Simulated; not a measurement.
## LaCoC2: geometry relaxation (part 3 of 3)

Continued. System: LaCoC2 (8 atoms in the cell). Method: DFT, PBE, plane waves, PAW, Ueff = 20 eV on La f, no spin polarisation; cutoff 420 eV, 8×8×4 k-mesh, Gaussian smearing of 0.05 eV. The structure derives from a Materials Project entry. Some settings of this run were made unusual or wrong on purpose.

Geometry of the input (Å; fractional positions):
```
2.7379  -2.7397  0.0000
2.7379  2.7397  0.0000
-1.5958  0.0000  7.2595
C  0.1515  0.5083  0.7737
C  0.5083  0.1515  0.2737
C  0.4051  0.5580  0.9258
C  0.5580  0.4051  0.4258
Co 0.6290  0.4847  0.6952
Co 0.4847  0.6290  0.1952
La 0.0736  0.9238  0.5023
La 0.9238  0.0736  0.0023
```

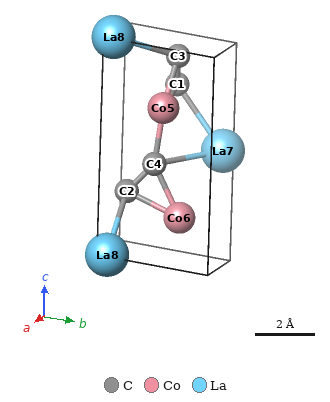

*The geometry at step 6 of the log (ball-and-stick view of the cell of the calculation, seen slightly off an axis; atoms are numbered from 1 in the order of the input).*

```
basis re-selected at this cell: Δ(F+E_penalty+E_count) = -7.205e-5 eV, ΔP = +0.001 GPa vs the last step (what re-selecting the basis moved, of the pressure what is left beyond the Pulay correction that the steps carried, after the strain that the cell walked since its last selection, with what the two solves' SCF thresholds leave and, on support functions, any second-order correction that the steps lacked; it is no measure of the basis error at this ecutwfc). This SCF's stress stands 2.02e-2 GPa from its target on what of the cell is left free (relax.cell.stress_tol is 5.00e-2 GPa) and its largest allowed force component is 1.19e-3 eV/Å (relax.f_tol is 5.00e-3 eV/Å): within both
SCF converged after 7 iterations
Free energy (F): -23756.670607 eV
Harris-Foulkes:  -23756.670607 eV  (|F-HF|=3.64e-12)
Internal energy: -23756.668190 eV  (E = F + TS)
E sigma→0 (E₀):  -23756.669399 eV
Entropy (-TS):   -0.002417 eV (-0.302 meV/atom)
Fermi energy:    13.600850 eV
--- Per-component energies (eV) ---
  E_band       = -602.055482
  E_kinetic    = 1649.629899
  E_local      = -8945.403432  (includes V_loc(G=0)·N_el)
  E_nonlocal   = 1204.243604
  E_hartree    = 3782.156458
  E_xc         = -791.258108
  E_vxc        = -946.688901  (∫ρ·V_xc dr)
  E_hubbard    = 0.612860  (on-site DFT+U / exact-exchange correction)
  E_vhub       = 0.611385  (the Hubbard potential's part of the band-sum identity)
  E_paw        = -14256.575694  (= ΣΔE_a)
  E_vpaw       = -1128.761496  (= ΣTr[D̂ρ^β])
  E_aug_tail   = 0.000169  (compensation charges beyond the density's cutoff)
  E_ewald      = -6400.073947
  E_smearing   = -0.002417  (= −TS)
  E_closure    = -0.000000  (closes the sum)
  Σ components = -23756.670607   (vs F -23756.670607, Δ=0.00e0)
--- Forces (eV/Å), atoms counted from 1 ---
  atom   1  C      0.00067993    -0.00090098    -0.00000065
  atom   2  C      0.00067993     0.00090098    -0.00000065
  atom   3  C     -0.00119147     0.00078595    -0.00096052
  atom   4  C     -0.00119147    -0.00078595    -0.00096052
  atom   5  Co    -0.00018747    -0.00025621     0.00106205
  atom   6  Co    -0.00018747     0.00025621     0.00106205
  atom   7  La     0.00069927    -0.00002322    -0.00010074
  atom   8  La     0.00069927     0.00002322    -0.00010074
  max |Σ_I F_I| component: 5.42e-7 eV/Å
--- Stress (GPa, compression-positive) ---
       -0.008710       0.000000      -0.006246
        0.000000      -0.007706      -0.000000
       -0.006246      -0.000000      -0.016770
  P = ⅓ Tr σ = -0.0111 GPa (-0.111 kbar)
--- Band table (eV; the first three rows and the last of 78) ---
  k-point 0: bands = ["-81.0283", "-81.0275", "-44.5709", "-44.5709", "-44.4573", "-44.4561", "-43.9784", "-43.9783", "-19.3159", "-19.2522", "-3.8599", "-2.8801", "-2.8473", "-2.8332", "-2.7885", "-2.7440", "-1.4326", "-0.6061", "5.2335", "6.0796", "7.8612", "8.3135", "9.0721", "9.4682", "9.5143", "9.8566", "11.1012", "11.1853", "11.8617", "12.0978", "12.1464", "12.3315", "12.6602", "12.7570", "12.8547", "12.9604", "14.0082", "14.6044", "15.3079", "15.3998", "15.8691", "16.1567", "16.3686", "17.1403"]
  k-point 1: bands = ["-81.0282", "-81.0276", "-44.5709", "-44.5709", "-44.4571", "-44.4563", "-43.9784", "-43.9784", "-19.3065", "-19.2614", "-3.7429", "-3.0461", "-2.8542", "-2.8464", "-2.7878", "-2.7667", "-1.2591", "-0.6989", "5.3402", "5.9211", "8.0115", "8.2716", "9.0327", "9.4503", "9.6313", "9.7534", "11.1730", "11.1825", "11.8504", "12.1170", "12.1280", "12.2643", "12.6569", "12.7017", "12.8501", "12.9021", "14.1095", "14.4869", "15.4859", "15.5070", "16.1048", "16.1986", "16.4228", "17.0925"]
  k-point 2: bands = ["-81.0279", "-81.0279", "-44.5709", "-44.5709", "-44.4567", "-44.4567", "-43.9783", "-43.9783", "-19.2838", "-19.2838", "-3.4299", "-3.4299", "-2.8493", "-2.8493", "-2.7807", "-2.7807", "-0.9464", "-0.9464", "5.6099", "5.6099", "8.1886", "8.1886", "9.1832", "9.1832", "9.7419", "9.7419", "11.1885", "11.1885", "11.9968", "11.9968", "12.1555", "12.1555", "12.7025", "12.7025", "12.7943", "12.7943", "14.2848", "14.2848", "15.7785", "15.7785", "16.0754", "16.0754", "17.0154", "17.0154"]
  k-point 77: bands = ["-81.0262", "-81.0262", "-44.5717", "-44.5717", "-44.4567", "-44.4567", "-43.9794", "-43.9794", "-19.1949", "-19.1949", "-3.5045", "-3.5045", "-3.3494", "-3.3494", "-2.9376", "-2.9376", "-1.0035", "-1.0035", "5.7036", "5.7036", "7.9251", "7.9251", "8.7797", "8.7797", "9.5756", "9.5756", "11.1354", "11.1354", "12.0475", "12.0475", "12.5246", "12.5246", "12.6552", "12.6552", "12.9321", "12.9321", "13.7853", "13.7853", "16.1428", "16.1428", "17.7140", "17.7140", "18.2719", "18.2719"]
Occupation matrices written to [file]
--- Relaxed structure (8 steps of the walk, 7 accepted, 2 SCFs on fresh bases) ---
  F+E_penalty+E_count = -23756.67060702 eV   max|allowed force component| = 1.192e-3 eV/Å   (the final SCF, on the basis selected at the relaxed cell)
  cell:  # Å, volume = 112.4099 Å³
    - [2.773355819383759, -2.775980042145911, -0.00421138522839038]
    - [2.773355819383759, 2.775980042145911, -0.00421138522839038]
    - [-1.6276601311441286, 0.0, 7.302973367970558]
  atoms:
    - { symbol: C, position: [0.15333296310929512, 0.5087840240326265, 0.7743023986414602] }
    - { symbol: C, position: [0.5087840240326263, 0.15333296310929506, 0.2743023986414605] }
    - { symbol: C, position: [0.40406082694789647, 0.5576428336337805, 0.9256653083149539] }
    - { symbol: C, position: [0.5576428336337806, 0.4040608269478965, 0.425665308314954] }
    - { symbol: Co, position: [0.6292324539412282, 0.4840330411989678, 0.6947906488932285] }
    - { symbol: Co, position: [0.4840330411989678, 0.6292324539412282, 0.19479064889322864] }
    - { symbol: La, position: [0.07563880398647996, 0.9212740631497247, 0.5022426441503564] }
    - { symbol: La, position: [0.9212740631497247, 0.07563880398648008, 0.0022426441503566293] }
```

Trajectory as extended XYZ (Å, eV, eV/Å), 10 frames, from step=1 to step=10
```
8
Lattice="2.7379 -2.7397 0.0000 2.7379 2.7397 0.0000 -1.5958 0.0000 7.2595" Properties=species:S:1:pos:R:3:forces:R:3 step=1 energy=-23756.61863 pressure_GPa=4.67
C     0.5719    0.9776    5.6168    0.0257  -0.0150   0.0470
C     1.3698   -0.9776    1.9870    0.0257   0.0150   0.0470
C     1.1593    0.4189    6.7205   -0.0124  -0.0253   0.0043
C     1.9573   -0.4189    3.0908   -0.0124   0.0253   0.0043
Co    1.9397   -0.3954    5.0470   -0.0246   0.0026  -0.0278
Co    2.7376    0.3954    1.4173   -0.0246  -0.0026  -0.0278
La    1.9292    2.3293    3.6464    0.0112  -0.0633  -0.0234
La    2.7272   -2.3293    0.0166    0.0112   0.0633  -0.0234
8
Lattice="2.7858 -2.7860 -0.0056 2.7858 2.7860 -0.0056 -1.6388 0.0000 7.2830" Properties=species:S:1:pos:R:3:forces:R:3 step=2 energy=-23756.65527 pressure_GPa=-0.91
C     0.5748    0.9893    5.6324    0.0485  -0.0258   0.1330
C     1.3942   -0.9893    1.9909    0.0485   0.0258   0.1330
C     1.1614    0.4257    6.7387   -0.0283   0.0965  -0.0373
C     1.9807   -0.4257    3.0972   -0.0283  -0.0965  -0.0373
Co    1.9606   -0.4045    5.0672    0.0088  -0.0153  -0.1778
Co    2.7800    0.4045    1.4258    0.0088   0.0153  -0.1778
La    1.9581    2.3418    3.6393   -0.0289   0.0828   0.0820
La    2.7775   -2.3418   -0.0022   -0.0289  -0.0828   0.0820
8
Lattice="2.7743 -2.7781 -0.0033 2.7743 2.7781 -0.0033 -1.6258 0.0000 7.2931" Properties=species:S:1:pos:R:3:forces:R:3 step=3 energy=-23756.66340 pressure_GPa=-0.13
C     0.5775    0.9895    5.6401    0.0287  -0.0372   0.1181
C     1.3904   -0.9895    1.9935    0.0287   0.0372   0.1181
C     1.1650    0.4247    6.7438   -0.0445   0.0408  -0.0091
C     1.9779   -0.4247    3.0972   -0.0445  -0.0408  -0.0091
Co    1.9577   -0.4013    5.0660    0.0113  -0.0150  -0.0597
Co    2.7706    0.4013    1.4195    0.0113   0.0150  -0.0597
La    1.9492    2.3551    3.6660    0.0044  -0.0235  -0.0492
La    2.7621   -2.3551    0.0194    0.0044   0.0235  -0.0492
8
Lattice="2.7745 -2.7787 -0.0062 2.7745 2.7787 -0.0062 -1.6336 0.0000 7.2984" Properties=species:S:1:pos:R:3:forces:R:3 step=4 energy=-23756.66220 pressure_GPa=0.03 accepted=F
C     0.5785    0.9845    5.6462   -0.0814   0.0528  -0.0636
C     1.3953   -0.9845    1.9970   -0.0814  -0.0528  -0.0636
C     1.1527    0.4330    6.7562    0.0561  -0.0842  -0.0328
C     1.9695   -0.4330    3.1070    0.0561   0.0842  -0.0328
Co    1.9535   -0.4059    5.0575    0.0081   0.0058   0.1126
Co    2.7703    0.4059    1.4084    0.0081  -0.0058   0.1126
La    1.9426    2.3479    3.6604    0.0171  -0.0093  -0.0161
La    2.7594   -2.3479    0.0112    0.0171   0.0093  -0.0161
8
Lattice="2.7727 -2.7754 -0.0031 2.7727 2.7754 -0.0031 -1.6242 0.0000 7.3005" Properties=species:S:1:pos:R:3:forces:R:3 step=5 energy=-23756.66502 pressure_GPa=0.01
C     0.5786    0.9863    5.6501   -0.0009  -0.0004   0.0158
C     1.3907   -0.9863    1.9998   -0.0009   0.0004   0.0158
C     1.1633    0.4260    6.7547   -0.0065   0.0059  -0.0063
C     1.9754   -0.4260    3.1045   -0.0065  -0.0059  -0.0063
Co    1.9576   -0.4025    5.0690    0.0068  -0.0076  -0.0026
Co    2.7698    0.4025    1.4188    0.0068   0.0076  -0.0026
La    1.9483    2.3488    3.6643    0.0006  -0.0055  -0.0069
La    2.7604   -2.3488    0.0141    0.0006   0.0055  -0.0069
8
Lattice="2.7726 -2.7752 -0.0037 2.7726 2.7752 -0.0037 -1.6259 0.0000 7.3024" Properties=species:S:1:pos:R:3:forces:R:3 step=6 energy=-23756.66505 pressure_GPa=-0.00
C     0.5771    0.9862    5.6516   -0.0028   0.0028   0.0032
C     1.3901   -0.9862    2.0004   -0.0028  -0.0028   0.0032
C     1.1615    0.4264    6.7563   -0.0021   0.0002  -0.0034
C     1.9744   -0.4264    3.1051   -0.0021  -0.0002  -0.0034
Co    1.9566   -0.4027    5.0696    0.0051  -0.0046   0.0002
Co    2.7695    0.4027    1.4184    0.0051   0.0046   0.0002
La    1.9476    2.3471    3.6637   -0.0002   0.0001   0.0000
La    2.7605   -2.3471    0.0125   -0.0002  -0.0001   0.0000
8
Lattice="2.7727 -2.7752 -0.0039 2.7727 2.7752 -0.0039 -1.6264 0.0000 7.3023" Properties=species:S:1:pos:R:3:forces:R:3 step=7 energy=-23756.66506 pressure_GPa=0.00
C     0.5764    0.9865    5.6516    0.0006  -0.0009  -0.0008
C     1.3896   -0.9865    2.0004    0.0006   0.0009  -0.0008
C     1.1610    0.4263    6.7557    0.0000  -0.0001   0.0000
C     1.9742   -0.4263    3.1046    0.0000   0.0001   0.0000
Co    1.9567   -0.4031    5.0693   -0.0008   0.0006   0.0003
Co    2.7700    0.4031    1.4182   -0.0008  -0.0006   0.0003
La    1.9473    2.3470    3.6635    0.0002  -0.0007   0.0004
La    2.7606   -2.3470    0.0124    0.0002   0.0007   0.0004
8
Lattice="2.7727 -2.7752 -0.0039 2.7727 2.7752 -0.0039 -1.6264 0.0000 7.3023" Properties=species:S:1:pos:R:3:forces:R:3 step=8 energy=-23756.67061 pressure_GPa=0.07
C     0.5764    0.9865    5.6516    0.0009  -0.0012  -0.0006
C     1.3896   -0.9865    2.0004    0.0009   0.0012  -0.0006
C     1.1610    0.4263    6.7557   -0.0001   0.0000  -0.0003
C     1.9742   -0.4263    3.1046   -0.0001   0.0000  -0.0003
Co    1.9567   -0.4031    5.0693   -0.0010   0.0008   0.0005
Co    2.7700    0.4031    1.4182   -0.0010  -0.0008   0.0005
La    1.9473    2.3470    3.6635    0.0003  -0.0007   0.0004
La    2.7606   -2.3470    0.0124    0.0003   0.0007   0.0004
8
Lattice="2.7734 -2.7760 -0.0042 2.7734 2.7760 -0.0042 -1.6277 0.0000 7.3030" Properties=species:S:1:pos:R:3:forces:R:3 step=9 energy=-23756.67054 pressure_GPa=-0.01
C     0.5760    0.9867    5.6519    0.0007  -0.0009   0.0000
C     1.3898   -0.9867    2.0004    0.0007   0.0009   0.0000
C     1.1605    0.4263    6.7561   -0.0012   0.0008  -0.0010
C     1.9743   -0.4263    3.1046   -0.0012  -0.0008  -0.0010
Co    1.9566   -0.4031    5.0693   -0.0002  -0.0003   0.0011
Co    2.7704    0.4031    1.4179   -0.0002   0.0003   0.0011
La    1.9473    2.3475    3.6637    0.0007   0.0000  -0.0001
La    2.7611   -2.3475    0.0122    0.0007   0.0000  -0.0001
8
Lattice="2.7734 -2.7760 -0.0042 2.7734 2.7760 -0.0042 -1.6277 0.0000 7.3030" Properties=species:S:1:pos:R:3:forces:R:3 step=10 energy=-23756.67061 pressure_GPa=-0.01
C     0.5760    0.9867    5.6519    0.0007  -0.0009   0.0000
C     1.3898   -0.9867    2.0004    0.0007   0.0009   0.0000
C     1.1605    0.4263    6.7561   -0.0012   0.0008  -0.0010
C     1.9743   -0.4263    3.1046   -0.0012  -0.0008  -0.0010
Co    1.9566   -0.4031    5.0693   -0.0002  -0.0003   0.0011
Co    2.7704    0.4031    1.4179   -0.0002   0.0003   0.0011
La    1.9473    2.3475    3.6637    0.0007   0.0000  -0.0001
La    2.7611   -2.3475    0.0122    0.0007   0.0000  -0.0001
```

Outcome

```json
{"quantity": "outcome", "value": "converged"}
{"quantity": "space group (tolerance 0.01 Å)", "value": "Cc (9)"}
{"quantity": "electrons treated", "value": "72"}
{"quantity": "free energy", "value": "−23756.6706 eV"}
{"quantity": "Fermi energy", "value": "13.601 eV"}
{"quantity": "gap on the k-point mesh", "value": "none (metallic)"}
{"quantity": "pressure", "value": "−0.01 GPa"}
{"quantity": "final volume", "value": "112.41 Å³"}
{"quantity": "largest force (length of the vector) at the end", "value": "0.002 eV/Å"}
{"quantity": "final cell", "value": "a = 3.924 Å, b = 3.924 Å, c = 7.482 Å, α = 98.91°, β = 98.91°, γ = 90.05°"}
{"quantity": "hardware", "value": "8 threads of AMD EPYC (Zen 3), 32 GiB of memory available, shared host"}
{"quantity": "wall time", "value": "1.9 min (CPU time 14 min)"}
{"quantity": "peak memory", "value": "1.1 GiB"}
```

Diagnosis

A setting was made wrong on purpose: an enormous or negative U (`hamiltonian.hubbard`). Such a U lies far outside the physical range. The run converged all the same; its numbers are those of the faulty input and shouldn't be used.
